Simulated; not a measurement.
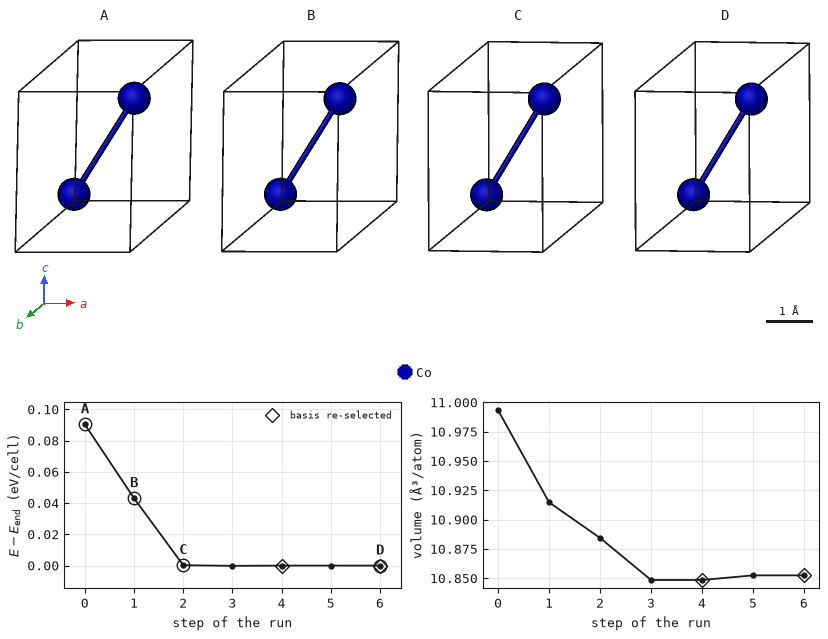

Frames of a relaxation of solid Co (set up in P-1), marked on the history of the run. The picture is a ball-and-stick view of the cell of the calculation, seen from a free direction.

Case: all atoms moved at random, sigma 0.15 Å for each component, cell strained at random, sigma 0.01; relaxed back.

All numbers below come from an electronic-structure code, DFT PBE, scalar-relativistic, plane waves, PAW.

Input file:
```yaml
crystal:
  lattice:
    - [2.5054514803, 0.0226749262, 0.0542458838]
    - [-1.233088678, 2.1565642484, -0.0445234378]
    - [0.0877900969, -0.0325169447, 4.0504616019]
  atoms:
    - { symbol: Co, position: [0.3083093052, 0.62136478, 0.2397261566], spin: 1.84 }
    - { symbol: Co, position: [0.6916906948, 0.37863522, 0.7602738434], spin: 1.84 }
basis:
  ecutwfc: 420
kpoints:
  mp_grid: { grid: [18, 18, 8] }
hamiltonian:
  xc: pbe
scf:
  occupations: { method: gaussian, width: 0.15 }
output:
  forces: true
  stress: true
  eigenvalues: true
  populations: true
magnetization:
  spin_polarized: true
relax:
  adjacent_minimum: "off"
  f_tol: 0.01
  max_steps: 80
  cell: { stress_tol: 0.1 }
```

Launched with:
```bash
dft run input.yaml --threads 2 --pin off --max-ram 5120MiB --backend cpu --events-out ev --progress --plain --runs-dir out
```

### What happens along the run?

The largest moves relative to the cell, 0.11 Å, are those of Co1 and Co2. Co1 goes roughly along [2 3 1]. Cell: a 2.506 → 2.492 Å (−0.6 %), b 2.485 → 2.492 Å (+0.3 %), c 4.052 → 4.036 Å (−0.4 %), α 92.0° → 90.0°, β 87.5° → 90.0°, γ 119.3° → 120.0°. Volume −1.3 %. Near-neighbour distances that change, for instance: Co1–Co2 2.653 → 2.478 Å, Co1–Co2 (another image) 2.320 → 2.478 Å, Co1–Co2 (another image) 2.563 → 2.478 Å, Co1–Co2 (another image) 2.406 → 2.478 Å. The space group (tolerance 0.01 Å) goes from P-1 (No. 2) to P6_3/mmc (No. 194). Over 4 accepted moves (6 points after the start) the energy falls by 90.4 meV per cell of the calculation. Largest force component: 0.66 eV/Å at the start, under 0.0001 eV/Å at the end. The pressure goes from −0.41 to 0.00 GPa. The SCF was repeated twice at an unchanged geometry on a basis and grid sized afresh for the cell, which shifted the energy by 0.1 meV per cell of the calculation at most. Cost: 3.1 min on 2 threads of Intel(R) Xeon(R) 6975P-C (Granite Rapids), with other jobs on the host, peak memory 1.3 GiB. Energy changes below include the shifts from bases selected anew. From step 0 to 1: Co atoms move most (0.03 Å), volume −0.7 %, energy −47.3 meV per cell of the calculation. From step 1 to 2: Co atoms move most (0.08 Å), volume −0.3 %, energy −42.9 meV per cell of the calculation. From step 2 to 6: volume −0.3 %, energy −0.3 meV per cell of the calculation.

```csv
step,"E − E(0), meV/atom","largest force component, eV/Å","pressure, GPa","volume, Å³/atom",note
0,0.00,0.6584,-0.41,10.993,
1,-23.64,0.4449,-0.07,10.915,
2,-45.09,0.0091,-0.64,10.884,
3,-45.29,0.0003,0.07,10.849,
4,-45.22,0.0002,0.08,10.849,"same geometry, new basis"
5,-45.22,0.0000,0.00,10.853,
6,-45.22,0.0000,0.00,10.853,"same geometry, new basis"
```
